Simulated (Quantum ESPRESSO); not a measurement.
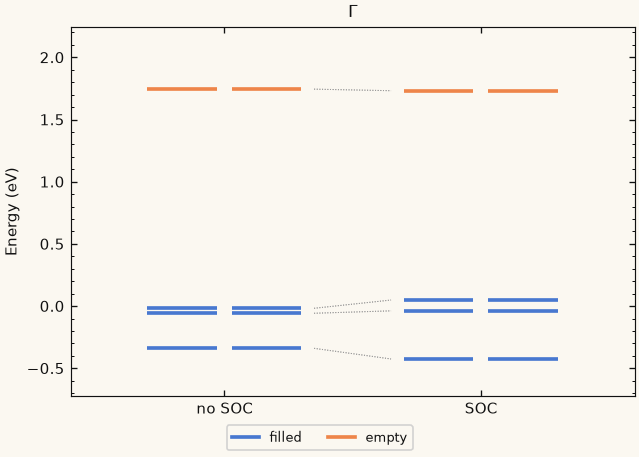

Levels at Γ, each bar one state with spin counted. Zero is the valence top without spin-orbit coupling, and the two sets are aligned on the mean of the six top valence states at Γ.

System: Br, space group Cmce (No. 64), 4 atoms in the primitive cell; a = 4.11 Å, b = 4.11 Å, c = 8.76 Å, α = 90.00°, β = 90.00°, γ = 69.26°. Run without spin-orbit coupling: PBEsol, PseudoDojo 0.4.1 SR PBEsol standard, 7×7×3 k mesh, 626 eV cutoff, Fermi-Dirac smearing of 0.05 eV (Quantum ESPRESSO). Run with it: PBEsol, PseudoDojo 0.4 FR PBEsol standard, 5×5×2 k mesh, 626 eV cutoff, Fermi-Dirac smearing of 0.05 eV (Quantum ESPRESSO 7.5). Neither carries moments.

What happens to the direct gaps?

Answer. The vertical gap goes from 1.76 to 1.68 eV at Γ.

The two runs use different potential files, which adds a little to the differences. LDA, GGA and most meta-GGA functionals understate gaps.

Run times: of two timed runs behind this (inputs of 4 atoms), the shorter needed 56 s of wall time and the longer 1.9 min, on one thread of Intel Xeon Platinum 8259CL (Skylake/Cascade Lake) or Intel Xeon at 2.6 GHz (Ice Lake). The hosts were shared with other jobs.
